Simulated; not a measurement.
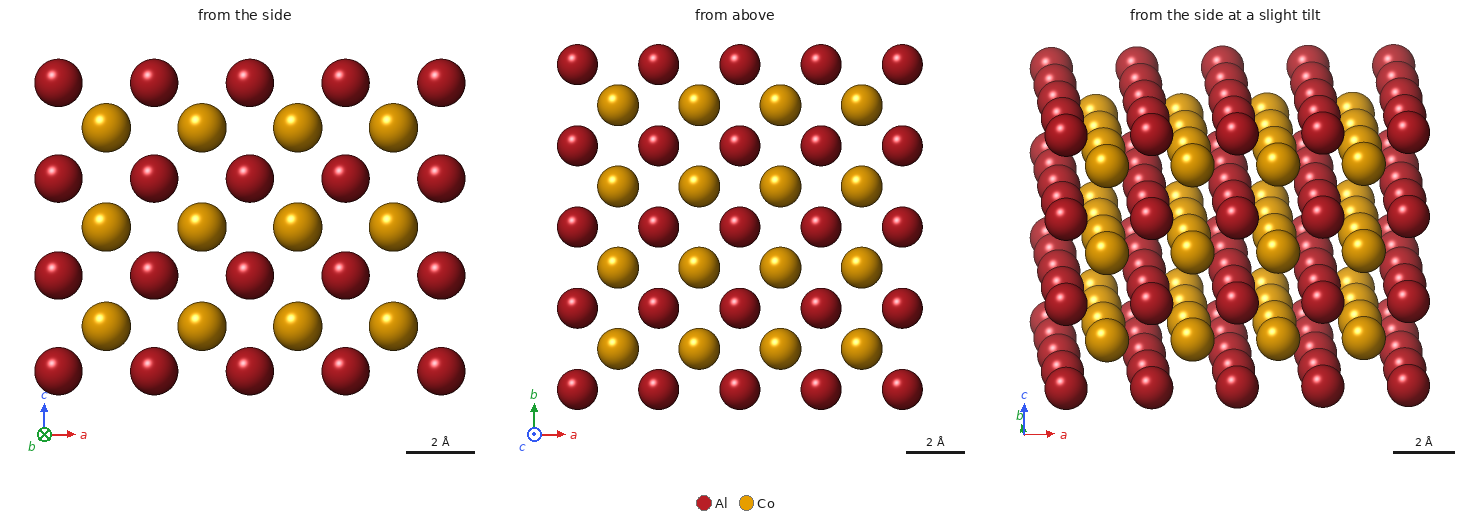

A spheres-only picture of a periodic slab, seen from the side, from above and from the side at a slight tilt. The surface normal points up in side views; the vacuum is left out. 4×4 cells are drawn in the plane, with atoms at the edges repeated.

The cell holds 4 Al, 3 Co. The slab was cut from bulk AlCo (Pm-3m).

> Give the termination of both faces.

The top face ends in Al, the bottom face in Al. The two faces are alike.

> What is its extent along the surface normal?

About 9 Å from the lowest to the highest atom.

> Write the layer sequence, upper face first.

Seven planes: Al / Co / Al / Co / Al / Co / Al.

> What facet is shown?

(1 0 0).

Origin of the cell: a structure based on an entry of the Materials Project, from which, or from its relaxed cell, a slab was cut. The atoms were relaxed in a fixed cell with DFT PBEsol, scalar-relativistic, plane waves, PAW.

The PBEsol relaxation behind this (7 atoms in its input) took 5.1 min of wall time on one thread of Intel Xeon at 2.5 GHz (Skylake/Cascade Lake), with a peak memory of 0.49 GiB. The host was shared, so the time is rough. The program was a development build.
